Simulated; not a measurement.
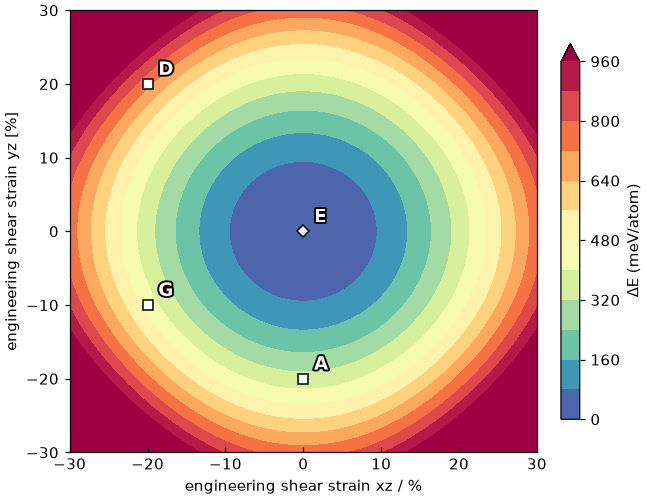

Pt (Im-3m, No. 229; 1 atom in the cell). 
- The energy is mapped over two homogeneous strains (x, y and z along the cube axes).
- First axis: engineering shear strain xz. Second axis: engineering shear strain yz.
- Nothing is relaxed (symmetry fixes all fractional coordinates).
- The scan uses a 7 × 7 grid; 10 points were computed and 39 follow by symmetry.
- Points are written as (first, second).
- Energies: meV/atom, counted from the lowest grid point.
- The calculation used DFT LDA, scalar-relativistic, plane waves, PAW. Settings: cutoff 420 eV, k-mesh 20×20×20, gaussian smearing 0.15 eV, no spin polarisation.

The picture shows filled contours, one colour for all values above the top of the scale, lettered points. Between grid points the surface is interpolated.

Question: What kind of point is each of A, D, E, G: minimum, saddle, maximum or slope?

Answer: A: on a slope; D: on a slope; E: minimum; G: on a slope. (In these two coordinates alone; a stationary point may lie a little off the grid point.)

Question: Rank the lettered points by energy, lowest first.

Answer: E (0 meV/atom), A (351 meV/atom), G (448 meV/atom), D (740 meV/atom).

PAW datasets: the set soft_1.

The run behind this took 8.4 min on one thread of Arm Neoverse N1. Launch command: `dft run input.yaml --threads 1 --pin off --max-ram 2048MiB --backend cpu --events-out ev --progress --plain --runs-dir out`. The host was shared, so the time is rough. The program was a development build.
